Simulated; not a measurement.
Given this structure:

```xyz
4
Lattice="4.3892 0.0000 0.0000 0.0000 2.5341 0.0000 0.0000 0.0000 4.1126" Properties=species:S:1:pos:R:3 pbc="T T T"
Cu    1.5131    0.0000    2.9844
Cu    0.6815    1.2670    1.1281
Cu    3.7077    1.2670    2.9844
Cu    2.8761    0.0000    1.1281
```

Work out the structure from the coordinates.

Answer. The element is copper. The structure has C2/m (No. 12) symmetry and a base-centred monoclinic lattice. The cell holds four atoms. Neighbours within bonding distance: Cu 9. Some metal-metal contacts may not be counted.

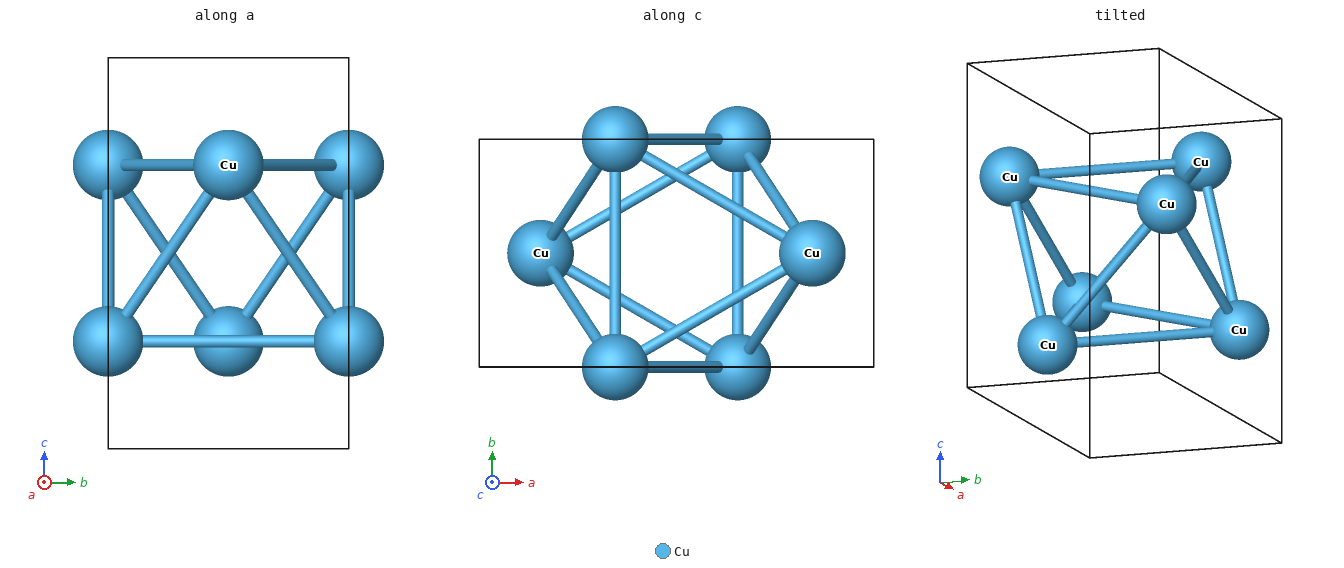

Drawn in the ball-and-stick manner and seen along the a axis, along the c axis and slightly off an axis. Atoms at the boundary of the conventional unit cell (the box) are drawn once for each face, edge or corner they touch. Colours: copper blue.

Origin of the cell: a structure listed in the Materials Project. The cell was then strained or its atoms displaced on purpose. A calculation with the program used it as input.

At this level of theory the run's own cell isn't at rest (forces up to 1.7 eV/Å), so its distances can differ from those at equilibrium, the more so the softer the solid.

Cost: the PBEsol single point behind this (2 atoms in its input) took 2 min (wall time) on one thread of Intel Xeon at 2.5 GHz (Skylake/Cascade Lake), with a peak memory of 0.97 GiB. Launch command: `dft run input.yaml --threads 1 --pin off --max-ram 2560MiB --backend cpu --events-out ev --progress --plain --runs-dir out`. The host was shared, and the program was a development build.
